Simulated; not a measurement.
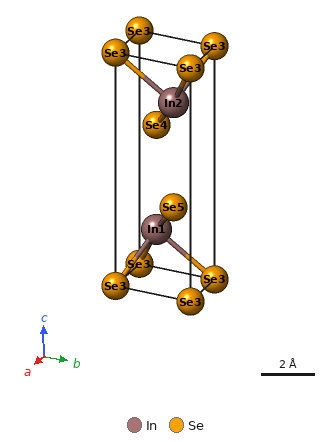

Fig. 1: The starting structure (ball-and-stick view of the reduced cell, seen slightly off an axis; atoms are numbered from 1 in the order of the input).

Geometry relaxation of In$_{2}$Se$_{3}$ (part 1 of 2)

System: In$_{2}$Se$_{3}$ (5 atoms in the cell).
Method: DFT PBEsol+D3(BJ), scalar-relativistic, plane waves, PAW, no spin polarisation.

The structure derives from a Materials Project entry. Figures and captions count atoms from 1; the log counts them from 0 in places.

Input
```yaml
crystal:
  lattice:
    - [3.9080194488, 0.0009582758, -0.0032364873]
    - [1.9532614829, 3.3847506968, -0.0064996062]
    - [0.0081375693, 0.0138616009, 9.0468190761]
  atoms:
    - { symbol: In, position: [0.3333339314, 0.3333652959, 0.7988076411] }
    - { symbol: In, position: [0.6666660686, 0.6666347041, 0.2011923589] }
    - { symbol: Se, position: [0.0, 0.0, 0.0] }
    - { symbol: Se, position: [0.3333254237, 0.3332752629, 0.3502901076] }
    - { symbol: Se, position: [0.6666745763, 0.6667247371, 0.6497098924] }
basis:
  ecutwfc: 420
kpoints:
  mp_grid: { grid: [10, 10, 4] }
hamiltonian:
  xc: pbesol
  dispersion: d3bj
scf:
  occupations: { method: gaussian, width: 0.1 }
output:
  forces: true
  stress: true
  eigenvalues: true
relax:
  adjacent_minimum: "off"
  f_tol: 0.005
  max_steps: 80
  cell: { stress_tol: 0.05 }
```

Run on 1 thread of Intel Xeon @ 2.90GHz (Ice Lake), 192 GiB of memory available, shared host.

Launch command:
```bash
dft run input.yaml --threads 1 --pin off --max-ram 2560MiB --backend cpu --events-out ev --progress --plain --runs-dir out
```

The program's output
```
Engine: dft, x86_64-unknown-linux-gnu
Pseudopotentials: kind: paw
Pseudopotential: In, paw, valence charge 13, recommended cutoff 420 eV (normal), In.paw
Pseudopotential: Se, paw, valence charge 16, recommended cutoff 420 eV (normal), Se.paw
Functional definition: PBEsol
  exchange = pbesol_x
  correlation = pbesol_c
Crystal: 5 atoms, lattice volume = 119.652 Å³
Basis set: ecut = 420 eV, 2347 PW (Γ), exchange–correlation on 54×54×128 points (8 copies of the dense FFT grid, shifted against one another)
Bands: 45, of which v1, the nominal top of the filled ones, is band 37 counted from 1 (36 counted from 0)
Symmetry: 2 space group operations
Space group: P-1 (ITA 2), of the structure as read, at distance tolerance 4.9e-5 Å
k-points: 204 of 400
Non-local potential: In, projectors of the file, l = 0: 2, l = 1: 2, l = 2: 2, l = 3: 2
Non-local potential: Se, projectors of the file, l = 0: 2, l = 1: 2, l = 2: 3, l = 3: 1
PAW form: soft (Blöchl's): semilocal exchange-correlation on the pseudo side does not see the compensation charge
PAW frozen core: In, regenerated for the run's functional, and the local potential with it (the file was generated under x = pbe(κ = 0.804, μ = 0.2195149727645171), c = pbe(β = 0.06672455060314922))
PAW frozen core: Se, regenerated for the run's functional, and the local potential with it (the file was generated under x = pbe(κ = 0.804, μ = 0.2195149727645171), c = pbe(β = 0.06672455060314922))
PAW one-centre angular grid: In, 590 points (default); XC on 64 Gauss nodes
PAW one-centre angular grid: Se, 590 points (default); XC on 64 Gauss nodes
Initial density: superposition of atomic densities (neutral atoms: chi_scale 0, normalization atom), corrected by the library's trained network
Initial wavefunctions: pseudopotential atomic-orbital guess
Functional: x = pbesol(κ = 0.804, μ = 0.12345679012345678), c = pbesol(β = 0.046)
SCF iter   1: F=—  HF=-27327.494973 eV  |F-HF|=—  |Δ(HF+E_count)|=         —  Δρ=4.26e-3  dr2=2.52e-2  ethr=1.77e-3  ⟨swp⟩=6.7  Hψ=36709  notcnv=0  defer=82
preconditioner: auto → LDOS  [metal: Δε(μ)=0.056 eV  Ē_g=14.024 eV  σ=0.100 eV  W_gap=0.29  n_scr=36 (ndim 8)  ℏωp=22.5 eV  f_vac=0.035  D(μ)=1.32/eV (n_scr^D=4)  β→1.0]
SCF iter   2: F=—  HF=-27327.489139 eV  |F-HF|=—  |Δ(HF+E_count)|=   5.83e-3  Δρ=2.52e-3  dr2=7.83e-3  ethr=3.41e-5  ⟨swp⟩=2.2  Hψ=19367  notcnv=0  defer=471
SCF iter   3: F=—  HF=-27327.485568 eV  |F-HF|=—  |Δ(HF+E_count)|=   3.57e-3  Δρ=3.36e-4  dr2=1.47e-4  ethr=1.06e-5  ⟨swp⟩=2.0  Hψ=16266  notcnv=0  defer=471
SCF iter   4: F=—  HF=-27327.485497 eV  |F-HF|=—  |Δ(HF+E_count)|=   7.19e-5  Δρ=5.95e-5  dr2=4.93e-6  ethr=1.98e-7  ⟨swp⟩=2.0  Hψ=16269  notcnv=0  defer=471
SCF iter   5: F=—  HF=-27327.485501 eV  |F-HF|=—  |Δ(HF+E_count)|=   4.83e-6  Δρ=1.63e-5  dr2=3.56e-7  ethr=6.67e-9  ⟨swp⟩=2.0  Hψ=16266  notcnv=0  defer=471
SCF iter   6: F=-27327.485501 eV  HF=-27327.485501 eV  |F-HF|=3.90e-9  |Δ(HF+E_count)|=   9.28e-8  Δρ=4.20e-6  dr2=1.80e-8  ethr=1.35e-10  ⟨swp⟩=9.0  Hψ=43156  notcnv=0
SCF 1 converged in 6 iterations: F = -27327.485501 eV  dr2 = 1.80e-8
  greatest PAW one-centre occupation: 1.000 electrons in one spin orbital (limit 2), on the Se atom at site 4 (counted from 0), in its partial waves of l = 2
relax step   1: F+E_penalty+E_count = -27327.48550125 eV  Δ(F+E_penalty+E_count) = +0.000e0 eV  max|allowed force component| = 9.706e-3 eV/Å  Δτ_max = 0.0000 Å  P = -0.014 GPa  Ω = 119.652 Å³  (6 SCF iters, dr2 threshold 1.00e-7 eV, accepted)
Crystal: 5 atoms, lattice volume = 119.395 Å³
Initial density: handed on by an earlier stage of this run
Initial wavefunctions: those handed on with the density
iter 1 solved again at ethr=3.13e-7 eV; its pass at ethr=3.10e-3 eV (dr2=2.32e-4 eV) is discarded
SCF iter   1: F=—  HF=-27327.485596 eV  |F-HF|=—  |Δ(HF+E_count)|=         —  Δρ=4.22e-4  dr2=2.13e-4  ethr=3.13e-7  ⟨swp⟩=2.2  Hψ=39975  notcnv=0
preconditioner: auto → LDOS  [metal: Δε(μ)=0.046 eV  Ē_g=14.047 eV  σ=0.100 eV  W_gap=0.25  n_scr=36 (ndim 8)  ℏωp=22.5 eV  f_vac=0.032  D(μ)=1.28/eV (n_scr^D=4)  β→1.0]
SCF iter   2: F=—  HF=-27327.485582 eV  |F-HF|=—  |Δ(HF+E_count)|=   1.43e-5  Δρ=2.60e-4  dr2=1.69e-4  ethr=2.88e-7  ⟨swp⟩=2.0  Hψ=15720  notcnv=0
SCF iter   3: F=—  HF=-27327.485530 eV  |F-HF|=—  |Δ(HF+E_count)|=   5.18e-5  Δρ=2.68e-5  dr2=1.52e-6  ethr=2.29e-7  ⟨swp⟩=3.0  Hψ=15801  notcnv=0
SCF iter   4: F=—  HF=-27327.485535 eV  |F-HF|=—  |Δ(HF+E_count)|=   4.80e-6  Δρ=5.60e-6  dr2=2.61e-8  ethr=2.05e-9  ⟨swp⟩=2.8  Hψ=16712  notcnv=0
SCF iter   5: F=-27327.485535 eV  HF=-27327.485535 eV  |F-HF|=6.76e-9  |Δ(HF+E_count)|=   1.62e-8  Δρ=1.47e-6  dr2=3.92e-9  ethr=7.96e-12  ⟨swp⟩=5.9  Hψ=39594  notcnv=0
SCF 2 converged in 5 iterations: F = -27327.485535 eV  dr2 = 3.92e-9
relax step   2: F+E_penalty+E_count = -27327.48553452 eV  Δ(F+E_penalty+E_count) = -3.327e-5 eV  max|allowed force component| = 1.323e-2 eV/Å  Δτ_max = 0.0068 Å  P = +0.012 GPa  Ω = 119.395 Å³  energy of the carried Pulay correction = +5.579e-5 eV  (5 SCF iters, dr2 threshold 5.89e-9 eV, rejected (line search))
Crystal: 5 atoms, lattice volume = 119.520 Å³
iter 1 solved again at ethr=1.41e-7 eV; its pass at ethr=3.10e-3 eV (dr2=1.04e-4 eV) is discarded
SCF iter   1: F=—  HF=-27327.485585 eV  |F-HF|=—  |Δ(HF+E_count)|=         —  Δρ=3.33e-4  dr2=9.80e-5  ethr=1.41e-7  ⟨swp⟩=2.3  Hψ=38074  notcnv=0
preconditioner: auto → LDOS  [metal: Δε(μ)=0.055 eV  Ē_g=14.046 eV  σ=0.100 eV  W_gap=0.30  n_scr=36 (ndim 8)  ℏωp=22.5 eV  f_vac=0.033  D(μ)=1.25/eV (n_scr^D=2)  β→1.0]
SCF iter   2: F=—  HF=-27327.485584 eV  |F-HF|=—  |Δ(HF+E_count)|=   9.18e-7  Δρ=2.01e-4  dr2=7.62e-5  ethr=1.32e-7  ⟨swp⟩=2.0  Hψ=15720  notcnv=0
SCF iter   3: F=—  HF=-27327.485557 eV  |F-HF|=—  |Δ(HF+E_count)|=   2.72e-5  Δρ=2.33e-5  dr2=8.18e-7  ethr=1.03e-7  ⟨swp⟩=2.0  Hψ=13677  notcnv=0
SCF iter   4: F=—  HF=-27327.485555 eV  |F-HF|=—  |Δ(HF+E_count)|=   1.90e-6  Δρ=4.69e-6  dr2=2.26e-8  ethr=1.11e-9  ⟨swp⟩=2.0  Hψ=14127  notcnv=0
SCF iter   5: F=—  HF=-27327.485555 eV  |F-HF|=—  |Δ(HF+E_count)|=   6.51e-9  Δρ=1.65e-6  dr2=3.62e-9  ethr=3.06e-11  ⟨swp⟩=2.0  Hψ=16737  notcnv=0
SCF iter   6: F=—  HF=-27327.485555 eV  |F-HF|=—  |Δ(HF+E_count)|=   1.42e-9  Δρ=2.89e-7  dr2=8.43e-11  ethr=4.89e-12  ⟨swp⟩=2.0  Hψ=16737  notcnv=0
SCF iter   7: F=-27327.485555 eV  HF=-27327.485555 eV  |F-HF|=7.28e-12  |Δ(HF+E_count)|=  1.46e-11  Δρ=6.40e-8  dr2=6.73e-12  ethr=1.00e-12  ⟨swp⟩=4.0  Hψ=32608  notcnv=0
SCF 3 converged in 7 iterations: F = -27327.485555 eV  dr2 = 6.73e-12
relax step   3: F+E_penalty+E_count = -27327.48555460 eV  Δ(F+E_penalty+E_count) = -5.336e-5 eV  max|allowed force component| = 5.251e-3 eV/Å  Δτ_max = 0.0019 Å  P = +0.019 GPa  Ω = 119.520 Å³  energy of the carried Pulay correction = +2.865e-5 eV  (7 SCF iters, accepted)
Crystal: 5 atoms, lattice volume = 119.531 Å³
iter 1 solved again at ethr=1.08e-8 eV; its pass at ethr=3.10e-3 eV (dr2=8.01e-6 eV) is discarded
SCF iter   1: F=—  HF=-27327.485557 eV  |F-HF|=—  |Δ(HF+E_count)|=         —  Δρ=1.08e-4  dr2=8.09e-6  ethr=1.08e-8  ⟨swp⟩=2.1  Hψ=35949  notcnv=0
preconditioner: auto → LDOS  [metal: Δε(μ)=0.054 eV  Ē_g=14.045 eV  σ=0.100 eV  W_gap=0.29  n_scr=36 (ndim 8)  ℏωp=22.5 eV  f_vac=0.033  D(μ)=1.25/eV (n_scr^D=2)  β→1.0]
SCF iter   2: F=—  HF=-27327.485560 eV  |F-HF|=—  |Δ(HF+E_count)|=   2.40e-6  Δρ=6.47e-5  dr2=5.86e-6  ethr=1.08e-8  ⟨swp⟩=2.0  Hψ=14904  notcnv=0
SCF iter   3: F=—  HF=-27327.485559 eV  |F-HF|=—  |Δ(HF+E_count)|=   1.03e-6  Δρ=8.30e-6  dr2=6.24e-8  ethr=7.91e-9  ⟨swp⟩=2.0  Hψ=13575  notcnv=0
SCF iter   4: F=—  HF=-27327.485559 eV  |F-HF|=—  |Δ(HF+E_count)|=   1.13e-8  Δρ=1.71e-6  dr2=4.00e-9  ethr=8.44e-11  ⟨swp⟩=2.0  Hψ=14287  notcnv=0
SCF iter   5: F=-27327.485559 eV  HF=-27327.485559 eV  |F-HF|=7.64e-11  |Δ(HF+E_count)|=  6.29e-10  Δρ=4.80e-7  dr2=2.10e-10  ethr=2.33e-12  ⟨swp⟩=4.3  Hψ=32874  notcnv=0
SCF 4 converged in 5 iterations: F = -27327.485559 eV  dr2 = 2.10e-10
relax step   4: F+E_penalty+E_count = -27327.48555865 eV  Δ(F+E_penalty+E_count) = -4.050e-6 eV  max|allowed force component| = 1.689e-3 eV/Å  Δτ_max = 0.0011 Å  P = -0.002 GPa  Ω = 119.531 Å³  energy of the carried Pulay correction = +2.628e-5 eV  (5 SCF iters, dr2 threshold 1.72e-9 eV, accepted)
Initial wavefunctions: pseudopotential atomic-orbital guess (no wavefunctions were taken with the density)
iter 1 solved again at ethr=1.25e-7 eV; its pass at ethr=3.10e-3 eV (dr2=9.28e-5 eV) is discarded
SCF iter   1: F=—  HF=-27327.485530 eV  |F-HF|=—  |Δ(HF+E_count)|=         —  Δρ=1.59e-6  dr2=8.03e-10  ethr=1.25e-7  ⟨swp⟩=2.6  Hψ=55711  notcnv=0
eigensolver tolerance schedule: the retry pair's looser diagonalisation over-reported the residual by 115545.33 of it (diagonalisation noise at an unbounded share of the residual, at the tolerance the schedule requests for it); recorded, not acted on — ethr = c·dr2/N_el stays at c = 1.0e-1
preconditioner: auto → LDOS  [metal: Δε(μ)=0.053 eV  Ē_g=14.045 eV  σ=0.100 eV  W_gap=0.29  n_scr=36 (ndim 8)  ℏωp=22.5 eV  f_vac=0.033  D(μ)=1.25/eV (n_scr^D=2)  β→1.0]
SCF iter   2: F=—  HF=-27327.485535 eV  |F-HF|=—  |Δ(HF+E_count)|=   4.56e-6  Δρ=6.40e-7  dr2=4.59e-10  ethr=1.09e-12  ⟨swp⟩=3.9  Hψ=26434  notcnv=0
SCF iter   3: F=-27327.485535 eV  HF=-27327.485535 eV  |F-HF|=2.18e-11  |Δ(HF+E_count)|=  4.95e-10  Δρ=2.92e-7  dr2=4.58e-11  ethr=1.00e-12  ⟨swp⟩=4.8  Hψ=47027  notcnv=0
SCF 5 converged in 3 iterations: F = -27327.485535 eV  dr2 = 4.58e-11
relax step   5: F+E_penalty+E_count = -27327.48553487 eV  Δ(F+E_penalty+E_count) = +2.379e-5 eV  max|allowed force component| = 1.685e-3 eV/Å  Δτ_max = 0.0000 Å  P = -0.002 GPa  Ω = 119.531 Å³  stress off target by 1.13e-2 GPa  SCF on the basis re-selected at this cell (its energy is not comparable with the rows above)  (3 SCF iters)
```

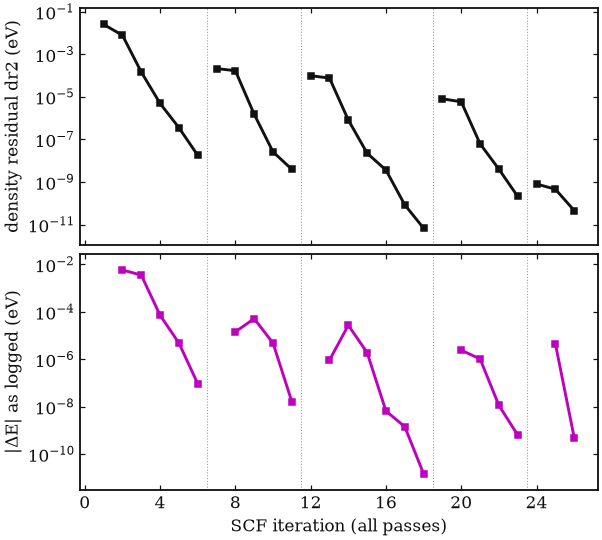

Fig. 2: Convergence of the self-consistent field: density residual dr2 and size of the energy change against the SCF iteration. The dotted lines part the SCF passes of the relaxation: geometry steps, rejected trials and re-solves on a re-selected basis. The 5 passes take 3 to 7 iterations each, 26 in all.
